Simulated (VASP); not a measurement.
Efg calculation, with input and output: Li

- system: Li (Im-3m, 1 atom in the cell)
- method: Kohn-Sham DFT of a periodic cell, PBE, VASP PAW PBE potentials, recommended, no spin polarisation (VASP 6.6.1)

The structure derives from an entry of the Crystallography Open Database. It belongs to a series of runs on one base structure; here: volume scaled by 1.04, crystal datasets.

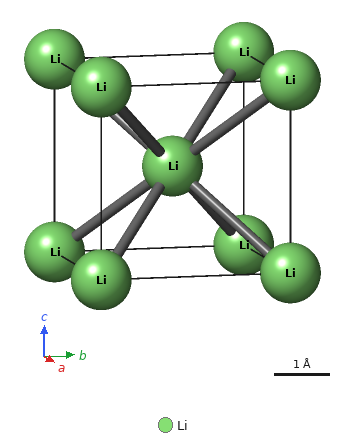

The input geometry (ball-and-stick view of the cell 2 times as large as that of the calculation, set on its symmetry axes, seen slightly off an axis). Near neighbours in the crystal (not all of them lie inside the picture): Li has 8 Li at 3.07 Å.

Summary:

```tsv
quantity	value
outcome	converged
space group (tolerance 0.01 Å)	Im-3m (229)
electrons treated	3
free energy	−1.9000 eV
Fermi energy of the self-consistent step	0.422 eV
gap on the k-point mesh	none (metallic)
pressure	−1.20 GPa
largest force (length of the vector)	under 0.001 eV/Å
hardware	1 thread of Intel Xeon (Sapphire Rapids), 192 GiB of memory available, shared host
wall time	12 s
peak memory	0.13 GiB
```

INCAR:
```
SYSTEM = Li
PREC = Accurate
ENCUT = 520
EDIFF = 1E-8
ISMEAR = -1
SIGMA = 0.05
LREAL = .False.
LASPH = .True.
NELM = 100
ALGO = Fast
ISIF = 2
LWAVE = .False.
LCHARG = .False.
GGA = PE
LEFG = .True.
NBANDS = 8
```

KPOINTS:
```
regular mesh
0
Gamma
  13 13 13
  0 0 0
```

POSCAR:
```
Li
1.0
   -1.7730289567      1.7730289567      1.7730289567
    1.7730289567     -1.7730289567      1.7730289567
    1.7730289567      1.7730289567     -1.7730289567
Li
1
Direct
    0.0000000000      0.0000000000      0.0000000000
```

Launched with:
```bash
cat potpaw_PBE.64/Li_sv/POTCAR > POTCAR
mpirun -np 1 vasp_std > vasp.out
```

OSZICAR:
```
N       E                     dE             d eps       ncg     rms          rms(c)
DAV:   1    -0.247005318568E-01   -0.24701E-01   -0.68581E+02  1352   0.255E+02
DAV:   2    -0.188016802956E+01   -0.18555E+01   -0.17918E+01  1952   0.347E+01
DAV:   3    -0.190145902028E+01   -0.21291E-01   -0.21284E-01  1544   0.309E+00
DAV:   4    -0.190177430874E+01   -0.31529E-03   -0.31529E-03  2008   0.309E-01
DAV:   5    -0.190177574654E+01   -0.14378E-05   -0.14378E-05  1576   0.157E-02    0.273E-01
RMM:   6    -0.190059350213E+01    0.11822E-02   -0.11170E-04  1795   0.702E-02    0.163E-01
RMM:   7    -0.189996799760E+01    0.62550E-03   -0.57141E-04  2005   0.136E-01    0.244E-02
RMM:   8    -0.189998953392E+01   -0.21536E-04   -0.10545E-04  2092   0.661E-02    0.414E-03
RMM:   9    -0.189999369480E+01   -0.41609E-05   -0.44417E-05  2144   0.443E-02    0.377E-03
RMM:  10    -0.189999337114E+01    0.32366E-06   -0.16974E-05  2151   0.273E-02    0.609E-03
RMM:  11    -0.189999284235E+01    0.52879E-06   -0.63852E-06  2155   0.177E-02    0.864E-03
RMM:  12    -0.189999227477E+01    0.56758E-06   -0.21711E-06  2101   0.108E-02    0.883E-03
RMM:  13    -0.189999137136E+01    0.90341E-06   -0.10354E-06  2066   0.735E-03    0.100E-02
RMM:  14    -0.189999111027E+01    0.26109E-06   -0.39151E-07  1786   0.455E-03    0.101E-02
RMM:  15    -0.189999111395E+01   -0.36846E-08   -0.13130E-07  1652   0.267E-03    0.968E-03
RMM:  16    -0.189999142269E+01   -0.30874E-06   -0.34368E-08  1603   0.154E-03    0.873E-03
RMM:  17    -0.189999325890E+01   -0.18362E-05   -0.94304E-08  2032   0.240E-03    0.459E-03
RMM:  18    -0.189999463291E+01   -0.13740E-05   -0.11435E-07  2117   0.219E-03    0.160E-03
RMM:  19    -0.189999535904E+01   -0.72613E-06   -0.22012E-08  1890   0.123E-03    0.197E-04
RMM:  20    -0.189999556056E+01   -0.20152E-06   -0.87857E-09  1212   0.912E-04    0.171E-04
RMM:  21    -0.189999557559E+01   -0.15025E-07   -0.25797E-09  1252   0.708E-04    0.153E-04
RMM:  22    -0.189999556180E+01    0.13781E-07   -0.70941E-09  1156   0.544E-04    0.118E-04
RMM:  23    -0.189999556219E+01   -0.38753E-09   -0.25107E-09   937   0.349E-04
   1 F= -.18999956E+01 E0= -.18980657E+01  d E =-.385975E-02
```

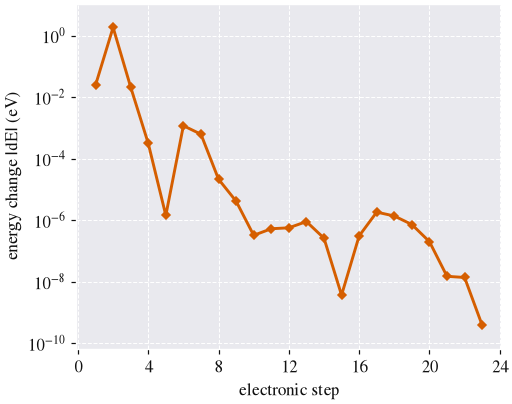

Convergence of the self-consistent field: energy change |dE| against the electronic step. It takes 23 electronic steps. The density is held fixed in the first few steps, and dE rises again when its update begins.

Parts of OUTCAR:
```
SYSTEM = Li
   PREC = Accurate
   ENCUT = 520
   EDIFF = 1E-8
   ISMEAR = -1
   LREAL = .False.
   LASPH = .True.
   NELM = 100
   ISIF = 2
   GGA = PE

 ion  position               nearest neighbor table
   1  0.000  0.000  0.000-

  LATTYP: Found a body centered cubic cell.
 ALAT       =     3.5460579134

  Lattice vectors:

 A1 = (  -1.7730289567,   1.7730289567,   1.7730289567)
 A2 = (   1.7730289567,  -1.7730289567,   1.7730289567)
 A3 = (   1.7730289567,   1.7730289567,  -1.7730289567)

Analysis of symmetry for initial positions (statically):
=====================================================================
 Subroutine PRICEL returns:
 Original cell was already a primitive cell.

 Routine SETGRP: Setting up the symmetry group for a
 body centered cubic supercell.

 Subroutine GETGRP returns: Found 48 space group operations
 (whereof 48 operations were pure point group operations)
 out of a pool of 48 trial point group operations.

The static configuration has the point symmetry O_h .

Analysis of symmetry for dynamics (positions and initial velocities):
=====================================================================
 Subroutine PRICEL returns:
 Original cell was already a primitive cell.

 Routine SETGRP: Setting up the symmetry group for a
 body centered cubic supercell.

 Subroutine GETGRP returns: Found 48 space group operations
 (whereof 48 operations were pure point group operations)
 out of a pool of 48 trial point group operations.

The dynamic configuration has the point symmetry O_h .

 Subroutine INISYM returns: Found 48 space group operations
 (whereof 48 operations are pure point group operations),
 and found     1 'primitive' translations

----------------------------------------------------------------------------------------

                                     Primitive cell

  volume of cell :      22.2950

  direct lattice vectors                    reciprocal lattice vectors
    -1.773028957  1.773028957  1.773028957     0.000000000  0.282003291  0.282003291
     1.773028957 -1.773028957  1.773028957     0.282003291  0.000000000  0.282003291
     1.773028957  1.773028957 -1.773028957     0.282003291  0.282003291  0.000000000

  length of vectors
     3.070976236  3.070976236  3.070976236     0.398812878  0.398812878  0.398812878

  position of ions in fractional coordinates (direct lattice)
     0.000000000  0.000000000  0.000000000

  ion indices of the primitive-cell ions
   primitive index   ion index
                 1           1

----------------------------------------------------------------------------------------

 KPOINTS: regular mesh

Automatic generation of k-mesh.
 Grid dimensions read from file:
 generate k-points for:   13   13   13

 Generating k-lattice:

  Cartesian coordinates                     Fractional coordinates (reciprocal lattice)
     0.000000000  0.021692561  0.021692561     0.076923077  0.000000000  0.000000000
     0.021692561  0.000000000  0.021692561     0.000000000  0.076923077  0.000000000
     0.021692561  0.021692561  0.000000000     0.000000000  0.000000000  0.076923077

  Length of vectors
     0.030677914  0.030677914  0.030677914

  Shift w.r.t. Gamma in fractional coordinates (k-lattice)
     0.000000000  0.000000000  0.000000000

 Subroutine IBZKPT returns following result:
 ===========================================

 Found     84 irreducible k-points:

 Following reciprocal coordinates:
            Coordinates               Weight
  0.000000  0.000000  0.000000      1.000000
  0.076923  0.000000  0.000000     12.000000
  0.153846  0.000000  0.000000     12.000000
  0.230769  0.000000  0.000000     12.000000
  0.307692  0.000000  0.000000     12.000000
  0.384615  0.000000  0.000000     12.000000
  0.461538  0.000000  0.000000     12.000000
  0.076923  0.076923  0.000000     24.000000
  0.153846  0.076923  0.000000     48.000000
  0.230769  0.076923  0.000000     48.000000
  0.307692  0.076923  0.000000     48.000000
  0.384615  0.076923  0.000000     48.000000
  0.461538  0.076923  0.000000     24.000000
  0.153846  0.153846  0.000000     24.000000
  0.230769  0.153846  0.000000     48.000000
  0.307692  0.153846 -0.000000     48.000000
  0.384615  0.153846  0.000000     48.000000
  0.230769  0.230769  0.000000     24.000000
  0.307692  0.230769 -0.000000     48.000000
  0.384615  0.230769  0.000000     24.000000
  0.307692  0.307692  0.000000     24.000000
  0.076923  0.076923  0.076923      8.000000
  0.153846  0.076923  0.076923     24.000000
  0.230769  0.076923  0.076923     24.000000
 [... further k-points ...]
   k-points           NKPTS =     84   k-points in BZ     NKDIM =     84   number of bands    NBANDS=      8
   number of dos      NEDOS =    301   number of ions     NIONS =      1
   total plane-waves  NPLWV =  13824
   dimension x,y,z NGX =    24 NGY =   24 NGZ =   24
   dimension x,y,z NGXF=    48 NGYF=   48 NGZF=   48
   ions per type =               1
   NGX,Y,Z   is equivalent  to a cutoff of  12.99, 12.99, 12.99 a.u.
   NGXF,Y,Z  is equivalent  to a cutoff of  25.98, 25.98, 25.98 a.u.
 SYSTEM =  Li
   PREC   = accura    normal or accurate (medium, high low for compatibility)
   ISTART =      0    job   : 0-new  1-cont  2-samecut
   ICHARG =      2    charge: 1-file 2-atom 10-const
   ISPIN  =      1    spin polarized calculation?
   LNONCOLLINEAR =      F non collinear calculations
   LSORBIT =      F    spin-orbit coupling
   LASPH  =      T    aspherical Exc in radial PAW
   ENCUT  =  520.0 eV  38.22 Ry    6.18 a.u.   5.71  5.71  5.71*2*pi/ulx,y,z
   NELM   =    100;   NELMIN=  2; NELMDL= -5     # of ELM steps
   EDIFF  = 0.1E-07   stopping-criterion for ELM
   LREAL  =      F    real-space projection
   EDIFFG = 0.1E-06   stopping-criterion for IOM
   NSW    =      0    number of steps for IOM
   IBRION =     -1    ionic relax: 0-MD 1-quasi-New 2-CG
   NFREE  =      0    steps in history (QN), initial steepest desc. (CG)
   ISIF   =      2    stress and relaxation
   ISYM   =      2    0-nonsym 1-usesym 2-fastsym
   POTIM  = 0.5000    time-step for ionic-motion
   TEBEG  =    0.0;   TEEND  =   0.0 temperature during run
   PSTRESS=    0.0 pullay stress
   NELECT =       3.0000    total number of electrons
   NUPDOWN=      -1.0000    fix difference up-down
   EMIN   =  10.00;   EMAX   =-10.00  energy-range for DOS
   EFERMI =   0.00;   METHOD = LEGACY
   ISMEAR =    -1;   SIGMA  =   0.05  broadening in eV -4-tet -1-fermi 0-gaus
   EFERMI_NEDOS =   21; number of points for ismear=-14 and -15
   IALGO  =     68    algorithm
   IMIX   =      4    mixing-type and parameters
     AMIX     =   0.40;   BMIX     =  1.00
     AMIX_MAG =   1.60;   BMIX_MAG =  1.00
  volume/ion in A,a.u.               =      22.30       150.45
  Fermi-wavevector in a.u.,A,eV,Ry     =   0.838905  1.585300  9.575257  0.703762
  Thomas-Fermi vector in A             =   1.953036
   LORBIT       =      0    0 simple, 1 ext, 2 COOP (PROOUT), +10 PAW based schemes
   GGA     = PE    functional components
   LHFCALC =     F    Hartree Fock is set to
   AEXX    =    0.0000 exact exchange contribution
   IVDW    =     0    specifies the selected vdW correction
   LEPSILON=     F    determine dielectric tensor
   LRPA    =     F    only Hartree local field effects (RPA)
 non-spin polarized calculation
 RMM-DIIS sequential band-by-band and
  energy-cutoff  :      520.00
  volume of cell :       22.30
 maximum number of plane-waves:       613
   NGX = 11   NGY = 11   NGZ = 11

 number of electron       2.9999998 magnetization

 Free energy of the ion-electron system (eV)
  ---------------------------------------------------
  ext. energy  EPLUGINS =         0.00000000
  ---------------------------------------------------
  free energy    TOTEN  =        -1.89999556 eV

  energy without entropy =       -1.89613581  energy(sigma->0) =       -1.89806569

 E-fermi :   0.4216     XC(G=0):  -6.8167     alpha+bet : -6.7091

 val. band max:        0.3934200264   @ k =  -0.3846   0.4615   0.0769
 cond. band min:       0.4588530587   @ k =   0.4615   0.0000   0.0000
 fundamental gap:      0.0654330323
 Fermi energy:         0.4215677274

 k-point     1 :       0.0000    0.0000    0.0000
  band No.  band energies     occupation
      1     -46.3255      2.00000
      2      -3.0637      2.00000
      3      14.0095      0.00000
      4      14.0095      0.00000
      5      14.0095      0.00000
      6      18.5911      0.00000
      7      18.5911      0.00000
      8      18.5911      0.00000

 k-point     2 :       0.0769    0.0000    0.0000
  band No.  band energies     occupation
      1     -46.3248      2.00000
      2      -2.9558      2.00000
      3      13.3028      0.00000
      4      13.5114      0.00000
      5      13.8326      0.00000
      6      17.2148      0.00000
      7      17.4162      0.00000
      8      18.7130      0.00000

 k-point     3 :       0.1538    0.0000    0.0000
  band No.  band energies     occupation
      1     -46.3227      2.00000
      2      -2.6313      2.00000
      3      11.3779      0.00000
      4      12.5486      0.00000
      5      13.3502      0.00000
      6      16.0515      0.00000
      7      16.2882      0.00000
      8      18.4269      0.00000

 k-point     4 :       0.2308    0.0000    0.0000
  band No.  band energies     occupation
      1     -46.3197      2.00000
      2      -2.0914      2.00000
      3       9.0733      0.00000
      4      11.6168      0.00000
      5      12.7279      0.00000
      6      14.9361      0.00000
      7      16.0238      0.00000
      8      18.7192      0.00000

 k-point     5 :       0.3077    0.0000    0.0000
  band No.  band energies     occupation
      1     -46.3166      2.00000
      2      -1.3437      2.00000
      3       6.8753      0.00000
      4      10.8708      0.00000
      5      12.1489      0.00000
      6      14.0947      0.00000
      7      16.0386      0.00000
      8      19.4325      0.00000

 [... the levels of 18 k-points are left out ...]

 k-point    24 :       0.2308    0.0769    0.0769
  band No.  band energies     occupation
      1     -46.3160      2.00000
      2      -1.1241      2.00000
      3       6.9751      0.00000
      4       9.7751      0.00000
      5      10.1435      0.00000
      6      16.6037      0.00000
      7      17.1484      0.00000
      8      20.0597      0.00000

 [... further k-points ...]

------------------------ aborting loop because EDIFF is reached ----------------------------------------

  FORCE on cell =-STRESS in cart. coord.  units (eV):
  Direction    XX          YY          ZZ          XY          YZ          ZX
  --------------------------------------------------------------------------------------
  -------------------------------------------------------------------------------------
  Total       -0.1673397     -0.1673397     -0.1673397      0.0000000      0.0000000     -0.0000000
  in kB      -12.0254712    -12.0254712    -12.0254712      0.0000000      0.0000000     -0.0000000
  external PRESSURE =     -12.0254712 kB  Pullay stress =       0.0000000 kB

 VOLUME and BASIS-vectors are now :
 -----------------------------------------------------------------------------
  energy-cutoff  :      520.00
  volume of cell :       22.30
      direct lattice vectors                 reciprocal lattice vectors
    -1.773028957  1.773028957  1.773028957     0.000000000  0.282003291  0.282003291
     1.773028957 -1.773028957  1.773028957     0.282003291  0.000000000  0.282003291
     1.773028957  1.773028957 -1.773028957     0.282003291  0.282003291  0.000000000

 POSITION                                       TOTAL-FORCE (eV/Angst)
 -----------------------------------------------------------------------------------
      0.00000      0.00000      0.00000         0.000000     -0.000000     -0.000000
 -----------------------------------------------------------------------------------
    total drift:                               -0.000000      0.000000     -0.000000

  FREE ENERGIE OF THE ION-ELECTRON SYSTEM (eV)
  ---------------------------------------------------
  free  energy   TOTEN  =        -1.8999955622 eV

  energy  without entropy=       -1.8961358121  energy(sigma->0) =       -1.89806569

 Electric field gradients (V/A^2)
---------------------------------------------------------------------
 ion       V_xx      V_yy      V_zz      V_xy      V_xz      V_yz
---------------------------------------------------------------------
   1      -0.000    -0.000    -0.000     0.001     0.001     0.001
---------------------------------------------------------------------

 Electric field gradients after diagonalization (V/A^2)
 (convention: |V_zz| > |V_xx| > |V_yy|)
----------------------------------------------------------------------
 ion       V_xx      V_yy      V_zz     asymmetry (V_yy - V_xx)/ V_zz
----------------------------------------------------------------------
   1      -0.001    -0.001     0.002       0.000
----------------------------------------------------------------------

           NMR quadrupolar parameters

 Cq : quadrupolar parameter    Cq=e*Q*V_zz/h
 eta: asymmetry parameters     (V_yy - V_xx)/ V_zz
 Q  : nuclear electric quadrupole moment in mb (millibarn)
----------------------------------------------------------------------
 ion       Cq(MHz)       eta       Q (mb)
----------------------------------------------------------------------
   1       0.000       0.000       1.000
----------------------------------------------------------------------
```

CONTCAR:
```
Li
   1.00000000000000
    -1.7730289566999999    1.7730289566999999    1.7730289566999999
     1.7730289566999999   -1.7730289566999999    1.7730289566999999
     1.7730289566999999    1.7730289566999999   -1.7730289566999999
  Li
     1
Direct
     0.0000000000000000    0.0000000000000000    0.0000000000000000

  0.00000000E+00  0.00000000E+00  0.00000000E+00
```
